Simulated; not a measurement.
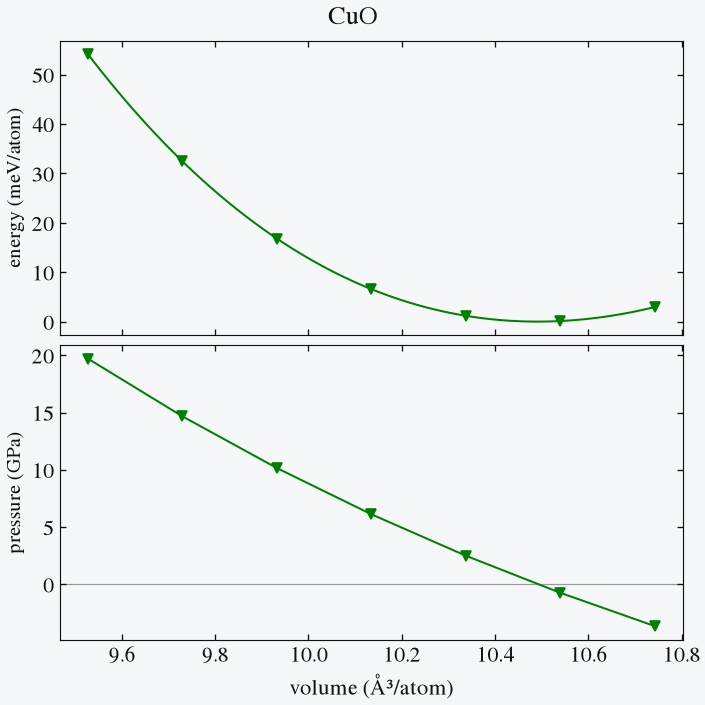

The picture above shows the energy and pressure against volume for CuO, space group C2/c (No. 15).

The given structure:
```
Cu O
1.0
     2.34185   -1.71130    0.00000
     2.34185    1.71130    0.00000
    -0.85003    0.00000    5.05787
Cu O
2 2
Direct
  0.50000 0.00000 0.50000
  0.00000 0.50000 0.00000
  0.41840 0.58160 0.75000
  0.58160 0.41840 0.25000
```

How it was computed, with an electronic-structure code: plane-wave DFT, no spin polarisation; energies at scaled volumes of the given cell, shape and fractions fixed, counted from the fit's minimum, third-order Birch-Murnaghan fit. Level: PBE.

- k mesh: 10×10×5
- occupations: Fermi–Dirac
- smearing width: 0.05 eV
- potentials: SPMS NC
- wave cutoff: 1034 eV
- density cutoff: 4136 eV

What equilibrium volume and bulk modulus follow from the curve?

A third-order Birch–Murnaghan fit gives V0 = 10.49 Å³/atom, B0 = 163 GPa and B′ = 4.7.

Read off the course of the pressure.

It falls from 19.71 GPa at volume 9.53 Å³/atom to −3.66 GPa at 10.74 Å³/atom, and changes sign near 10.49 Å³/atom.

Limits of the calculation: the atomic fractions, and in a volume scan the shape, are frozen while scaling, which makes layered, chain and framework solids too stiff.

The computed values:

```
volume (Å³/atom)  energy (meV/atom)  pressure (GPa)
            9.53              54.15           19.71
            9.73              32.46           14.67
            9.93              16.81           10.15
           10.13               6.57            6.11
           10.34               1.18            2.49
           10.54               0.12           -0.75
           10.74               2.94           -3.66
```

Run time: the PBE equation of state behind this (4 atoms in its input) took 4.6 min of wall time on 2 threads of Intel Xeon at 2.5 GHz (Skylake/Cascade Lake). The host was shared with other jobs. The program was a development build.
